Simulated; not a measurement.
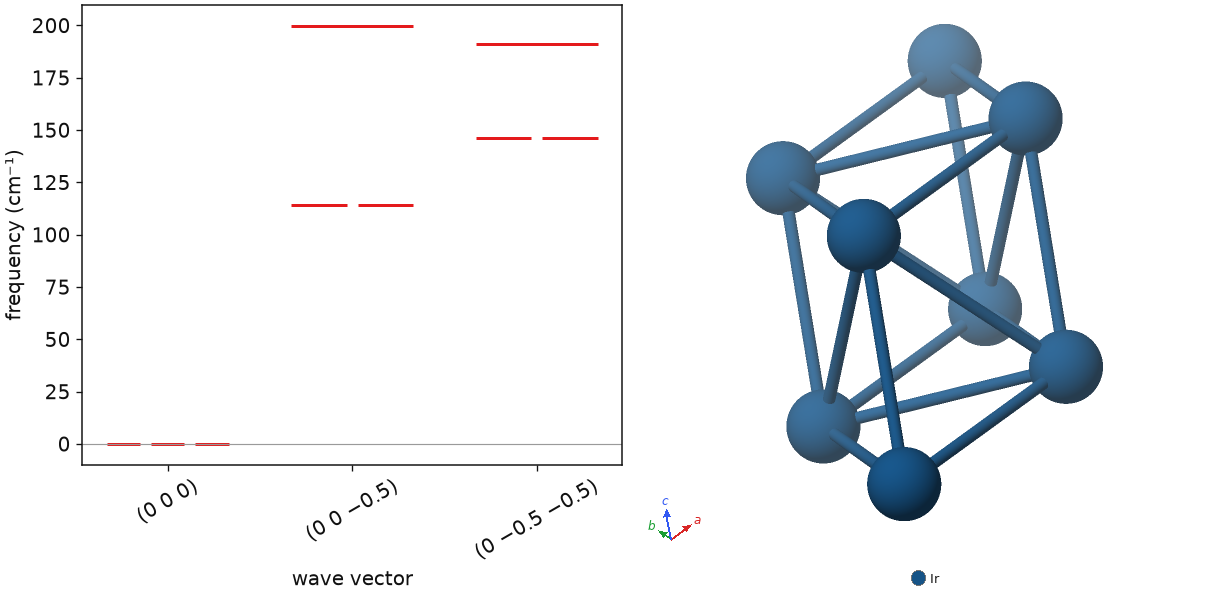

The plot gives the computed phonon frequencies at several wave vectors (in fractions of the reciprocal vectors of the given cell) for Ir, space group Fm-3m (No. 225). Imaginary frequencies are drawn as negative. The cell is drawn beside the plot.

Starting cell:
```yaml
crystal:
  lattice:
    - [0.00000, 1.91613, 1.91613]
    - [1.91613, 0.00000, 1.91613]
    - [1.91613, 1.91613, 0.00000]
  atoms:
    - { symbol: Ir, position: [0.00000, 0.00000, 0.00000] }
```

How it was computed, with an electronic-structure code: harmonic phonon frequencies at the irreducible points of a q mesh with atoms at rest in the given cell, q in fractions of the reciprocal cell vectors, no long-range term at q = 0, imaginary frequencies are negative, the first points where there are many; plane waves with PAW datasets. Level: PBEsol, no spin polarisation.

- wave cutoff: 420 eV
- k mesh: 20×20×20
- occupations: Fermi–Dirac
- smearing width: 0.15 eV
- pressure: 0 GPa
- phonon method: linear response
- q mesh: 2×2×2

Is the structure dynamically stable by these modes?

No frequency is imaginary, so the structure is stable to these displacements at the wave vectors computed.

What is the highest frequency?

The highest mode among the wave vectors computed lies at 199.9 cm⁻¹, at (0 0 −0.5).

Keep in mind: metal sensitive to the k mesh.

The PBEsol phonon run behind this took 47 s of wall time on one thread of Intel Xeon 6975P-C (Granite Rapids), with a peak memory of 1.2 GiB. The command was `dft run input.yaml --threads 1 --pin off --max-ram 3072MiB --backend cpu --events-out ev --progress --plain --runs-dir out`. The host was shared, and the program was a development build.
